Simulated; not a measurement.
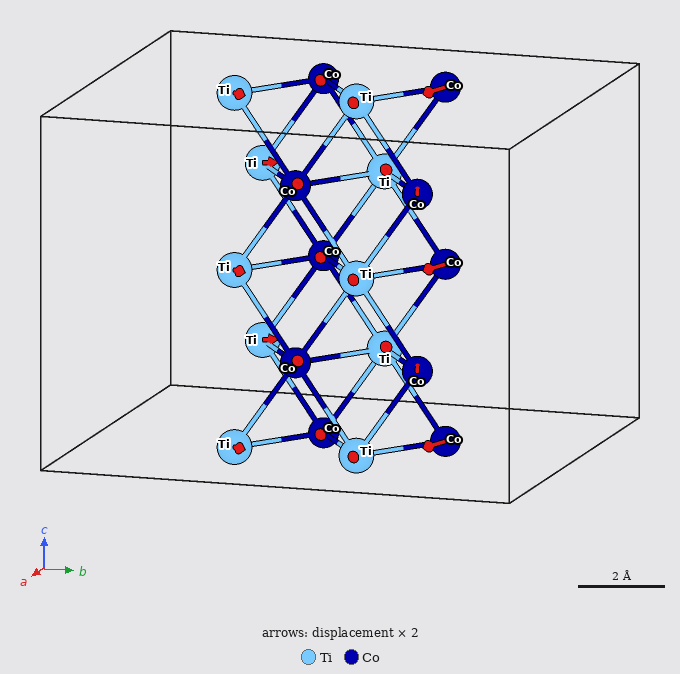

A relaxation of a wire of composition TiCo. The starting structure is drawn; red arrows show the displacements (the part carried along by the change of the cell is left out), magnified 2 times.

The picture is a ball-and-stick view of the 2 repeat of the cell, with the vacuum cut short, seen slightly off an axis.

Case: wire along [1 1 0], 8 atoms a period.

Computed with an electronic-structure code, DFT PBE, scalar-relativistic, plane waves, PAW.

Input file:
```yaml
crystal:
  lattice:
    - [11.1, 0.0, 0.0]
    - [0.0, 13.8, 0.0]
    - [0.0, 0.0, 4.2222580374]
  atoms:
    - { symbol: Ti, position: [0.5950959017, 0.5540867263, 0.0] }
    - { symbol: Ti, position: [0.5950959017, 0.3377398212, 0.0] }
    - { symbol: Ti, position: [0.4049040983, 0.5540867263, 0.5] }
    - { symbol: Ti, position: [0.4049040983, 0.3377398212, 0.5] }
    - { symbol: Co, position: [0.4049040983, 0.6622601788, 0.0], spin: 1.09 }
    - { symbol: Co, position: [0.4049040983, 0.4459132737, 0.0], spin: 1.09 }
    - { symbol: Co, position: [0.5950959017, 0.6622601788, 0.5], spin: 1.09 }
    - { symbol: Co, position: [0.5950959017, 0.4459132737, 0.5], spin: 1.09 }
basis:
  ecutwfc: 420
kpoints:
  mp_grid: { grid: [1, 1, 13] }
hamiltonian:
  xc: pbe
scf:
  occupations: { method: gaussian, width: 0.05 }
output:
  forces: true
  stress: true
  eigenvalues: true
  populations: true
  write_density: true
  write_potential: true
  elf: true
  volumetric_format: npy
magnetization:
  spin_polarized: true
relax:
  adjacent_minimum: "off"
  f_tol: 0.02
  max_steps: 45
  cell: { fix: [a, b, alpha, beta, gamma], stress_tol: 0.03 }
```

Command:
```bash
dft run input.yaml --threads 4 --pin off --max-ram 11264MiB --backend cpu --events-out ev --progress --plain --runs-dir out
```

Atoms of which element are displaced furthest, and by how much?

Cobalt: up to 0.46 Å, against 0.21 Å for titanium.

Describe the change and its energy.

The largest moves relative to the structure's centre, 0.46 Å, are those of Co5 and Co7. Largest moves by element: Co 0.46 Å, Ti 0.21 Å. Along the periodic axis the drawn cell goes c 8.445 → 7.665 Å (−9.2 %). Among the contacts that change: Co5–Co7 2.986 → 2.276 Å, Co6–Co8 2.986 → 2.529 Å, Ti1–Co5 2.586 → 2.331 Å, Ti2–Co8 2.586 → 2.345 Å. New near contacts form: Co5–Co7 (2.99 → 2.28 Å). Bond angles that change, for instance: Co7–Ti1–Co8 180.0° → 154.1°, Ti3–Co6–Ti4 180.0° → 161.2°, Co5–Ti1–Co7 70.5° → 56.8°. After 9 accepted moves (10 points after the start) the energy has fallen by 2.708 eV per cell of the calculation. The largest force component goes from 1.6 to 0.0042 eV/Å. The SCF was repeated once at an unchanged geometry on a basis and grid sized afresh for the cell, which shifted the energy by 4.7 meV per cell of the calculation at most.

Limits of the set-up: the k-point mesh may be coarse for a cell with partly filled bands.

The PBE cell relaxation behind this (8 atoms in its input) took 2.2 min on 4 threads of AMD EPYC 9R45 (Zen 5), with a peak memory of 1.7 GiB. The host was shared, and the program was a development build.
